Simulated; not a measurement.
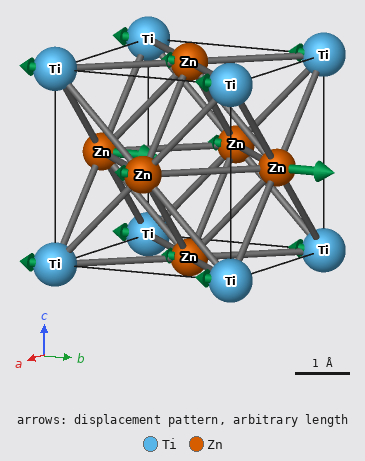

Normal modes of solid TiZn$_{3}$ relaxed at 8 GPa, at the zone centre. The optical levels lie at 165 (×3), 171 (×3), 301 (×3) cm⁻¹. One mode is drawn. Displacements are drawn as green arrows; their common scale and sign are arbitrary. A ball-and-stick model of the cell of the calculation, seen from a free direction.

Level of theory: DFT LDA, scalar-relativistic, plane waves, PAW. Settings: plane-wave cutoff 420 eV; k-point mesh 12 × 12 × 12; occupations fermi dirac; smearing width 0.15 eV; target pressure 8 GPa; no spin polarisation.

The frequencies depend somewhat on the k-mesh and the smearing.

> To which level does it belong?

The level at 171 cm⁻¹. This is the T₁u mode (triply degenerate; one member of the set is drawn), optical level 2 of 3, counted from below, infrared-active by symmetry. All motion is along b; the kinetic energy is shared as Zn 89 %, Ti 11 %. In this calculation the crystal has no gap, so free carriers would screen its infrared response.

Time and hardware: a run of the LDA phonon calculation behind this needed 3.9 min on one thread of Arm Neoverse V1, with a peak memory of 2.1 GiB. The command was `dft run input.yaml --threads 1 --pin off --max-ram 3072MiB --backend cpu --events-out ev --progress --plain --runs-dir out`. The host was shared, and the program was a development build.
